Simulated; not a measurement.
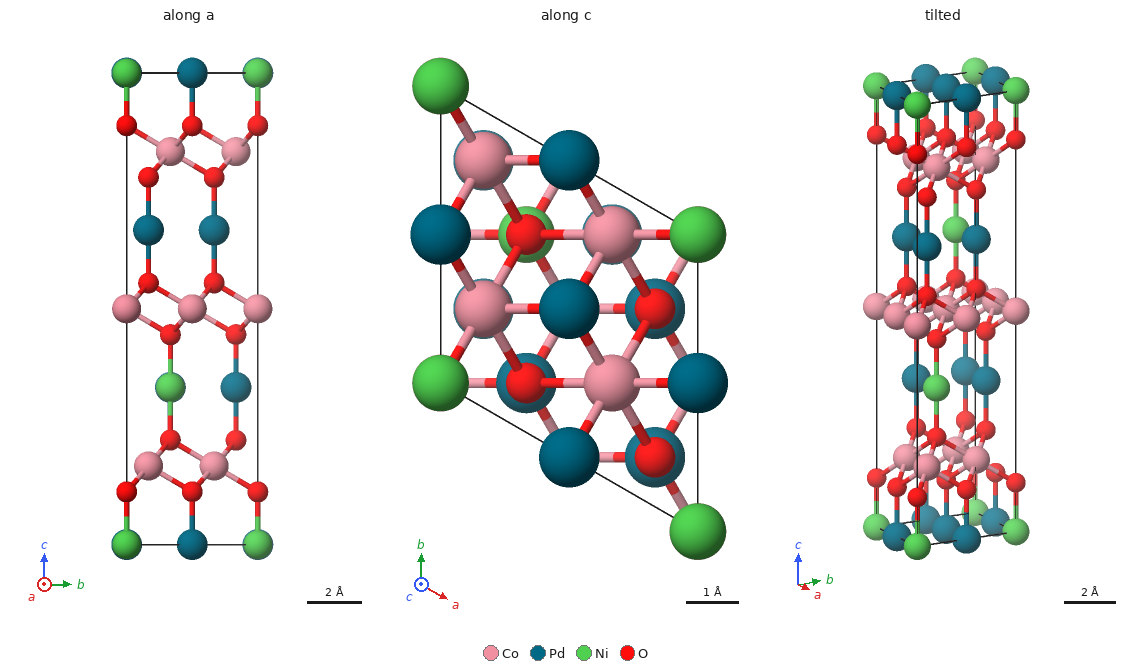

The image is a ball-and-stick drawing of a crystal, viewed along the a axis, along the c axis and slightly off an axis. Lines trace the edges of the conventional unit cell.

Cell: a = 5.713 Å, b = 5.713 Å, c = 17.784 Å, α = 90.00°, β = 90.00°, γ = 120.00°.

Sticks mark Co–O up to 2.41 Å, Ni–O up to 2.47 Å, O–Pd up to 2.51 Å (cut-off distances).

The composition is Co₄NiPd₃O₈.

Q: Which Bravais lattice does it have?

A: Rhombohedral (trigonal R) lattice; the crystal system is trigonal.

Q: What is the coordination of Co?

A: Six O in a distorted octahedral arrangement at about 1.9 Å. Not all metal-metal contacts are counted.

Q: To which atoms is each Pd bonded?

A: Two O in a linear arrangement at about 2.0 Å. Not all metal-metal contacts are counted.

Origin of the cell: a structure as deposited in the Crystallography Open Database, with elements exchanged, so it need not be a known form of the compound. What is shown is the relaxed result from DFT PBE+U, scalar-relativistic, plane waves, PAW.

Time and hardware: the PBE+U cell relaxation behind this (16 atoms in its input) took 5.6 min of wall time on 2 threads of AMD EPYC 9R45 (Zen 5), with a peak memory of 3.9 GiB. The host was shared, so the time is rough. The program was a development build.
